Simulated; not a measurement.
Consider WS2.

The calculation's input:

```
crystal:
  lattice:
    - [0.0, 7.3617871071, -7.4744493696]
    - [6.375494652, -3.6808935536, -7.4744493696]
    - [-6.375494652, -3.6808935536, -7.4744493696]
  atoms:
    - { symbol: W, position: [0.9993225509, 0.2493225509, 0.7493225509] }
    - { symbol: W, position: [0.2493225509, 0.9993225509, 0.7493225509] }
    - { symbol: W, position: [0.4993225509, 0.7493225509, 0.7493225509] }
    - { symbol: W, position: [0.9993225509, 0.4993225509, 0.4993225509] }
    - { symbol: W, position: [0.7493225509, 0.4993225509, 0.7493225509] }
    - { symbol: W, position: [0.2493225509, 0.2493225509, 0.4993225509] }
    - { symbol: W, position: [0.4993225509, 0.9993225509, 0.4993225509] }
    - { symbol: W, position: [0.9993225509, 0.7493225509, 0.2493225509] }
    - { symbol: W, position: [0.7493225509, 0.7493225509, 0.4993225509] }
    - { symbol: W, position: [0.2493225509, 0.4993225509, 0.2493225509] }
    - { symbol: W, position: [0.4993225509, 0.2493225509, 0.2493225509] }
    - { symbol: W, position: [0.9993225509, 0.9993225509, 0.9993225509] }
    - { symbol: W, position: [0.7493225509, 0.9993225509, 0.2493225509] }
    - { symbol: W, position: [0.2493225509, 0.7493225509, 0.9993225509] }
    - { symbol: W, position: [0.4993225509, 0.4993225509, 0.9993225509] }
    - { symbol: W, position: [0.7493225509, 0.2493225509, 0.9993225509] }
    - { symbol: S, position: [0.5959257297, 0.8459257297, 0.3459257297] }
    - { symbol: S, position: [0.8459257297, 0.5959257297, 0.3459257297] }
    - { symbol: S, position: [0.0959257297, 0.3459257297, 0.3459257297] }
    - { symbol: S, position: [0.5959257297, 0.0959257297, 0.0959257297] }
    - { symbol: S, position: [0.3459257297, 0.0959257297, 0.3459257297] }
    - { symbol: S, position: [0.8459257297, 0.8459257297, 0.0959257297] }
    - { symbol: S, position: [0.0959257297, 0.5959257297, 0.0959257297] }
    - { symbol: S, position: [0.5959257297, 0.3459257297, 0.8459257297] }
    - { symbol: S, position: [0.3459257297, 0.3459257297, 0.0959257297] }
    - { symbol: S, position: [0.8459257297, 0.0959257297, 0.8459257297] }
    - { symbol: S, position: [0.0959257297, 0.8459257297, 0.8459257297] }
    - { symbol: S, position: [0.5959257297, 0.5959257297, 0.5959257297] }
    - { symbol: S, position: [0.3459257297, 0.5959257297, 0.8459257297] }
    - { symbol: S, position: [0.8459257297, 0.3459257297, 0.5959257297] }
    - { symbol: S, position: [0.0959257297, 0.0959257297, 0.5959257297] }
    - { symbol: S, position: [0.3459257297, 0.8459257297, 0.5959257297] }
    - { symbol: S, position: [0.7360517194, 0.9860517194, 0.4860517194] }
    - { symbol: S, position: [0.9860517194, 0.7360517194, 0.4860517194] }
    - { symbol: S, position: [0.2360517194, 0.4860517194, 0.4860517194] }
    - { symbol: S, position: [0.7360517194, 0.2360517194, 0.2360517194] }
    - { symbol: S, position: [0.4860517194, 0.2360517194, 0.4860517194] }
    - { symbol: S, position: [0.9860517194, 0.9860517194, 0.2360517194] }
    - { symbol: S, position: [0.2360517194, 0.7360517194, 0.2360517194] }
    - { symbol: S, position: [0.7360517194, 0.4860517194, 0.9860517194] }
    - { symbol: S, position: [0.4860517194, 0.4860517194, 0.2360517194] }
    - { symbol: S, position: [0.9860517194, 0.2360517194, 0.9860517194] }
    - { symbol: S, position: [0.2360517194, 0.9860517194, 0.9860517194] }
    - { symbol: S, position: [0.7360517194, 0.7360517194, 0.7360517194] }
    - { symbol: S, position: [0.4860517194, 0.7360517194, 0.9860517194] }
    - { symbol: S, position: [0.9860517194, 0.4860517194, 0.7360517194] }
    - { symbol: S, position: [0.2360517194, 0.2360517194, 0.7360517194] }
    - { symbol: S, position: [0.4860517194, 0.9860517194, 0.7360517194] }
basis:
  ecutwfc: 420
  xc_grid: 2
kpoints:
  mp_grid: { grid: [2, 2, 2], shift: [0.5, 0.5, 0.5] }
hamiltonian:
  xc: pbe
scf:
  occupations: { method: gaussian, width: 0.01 }
output:
  forces: true
  stress: true
  eigenvalues: true
  write_density: true
  write_potential: true
  elf: true
  volumetric_format: npy
```

Command:

```sh
dft run input.yaml --threads 4 --pin off --max-ram 10240MiB --backend cpu --events-out ev --progress --plain --runs-dir out
```

Space group R3m; a cell that goes back to a database of computed crystals (as listed there, or changed since), not necessarily the ambient phase.

All numbers below come from DFT PBE, scalar-relativistic, plane waves, PAW.

What will maps of the valence pseudo-density and electron localisation function show?

Answer. W–S (2.42 Å): ρ at the midpoint is about 0.62 e/Å³; the ELF peaks at about 0.85 in the valence shell of S, 0.8 Å from its nucleus, and is about 0.50 at the midpoint.

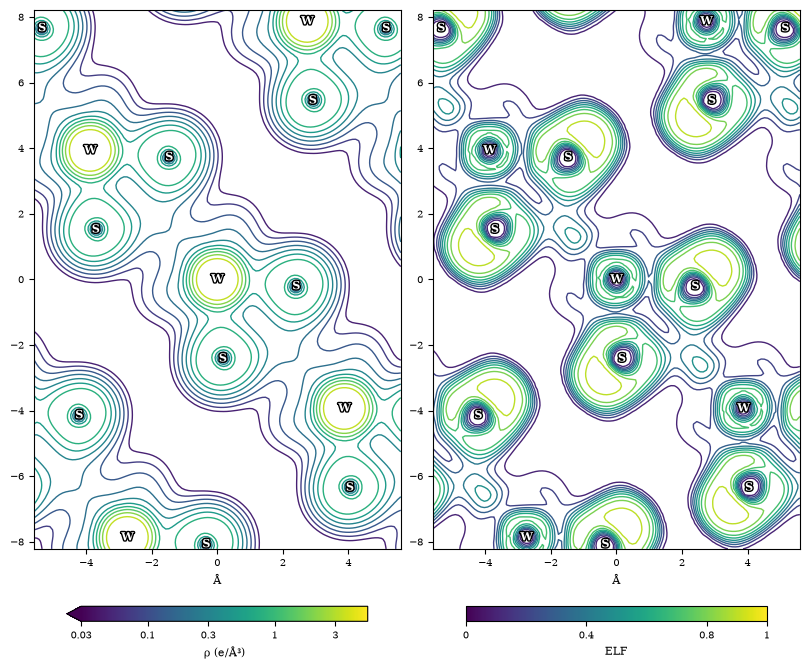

Computed valence pseudo-density and electron localisation function on the (11̄0) plane of the calculation cell, in this order. 

The density is the valence pseudo-density of a PAW calculation; it isn't the true density close to the nuclei.

Run time: a run of the PBE single point behind this (48 atoms in its input) needed 14 s of wall time on 4 threads of Intel Xeon Platinum 8559C (Emerald Rapids), with a peak memory of 2.7 GiB. The host was shared, so the time is rough. The program was a development build.
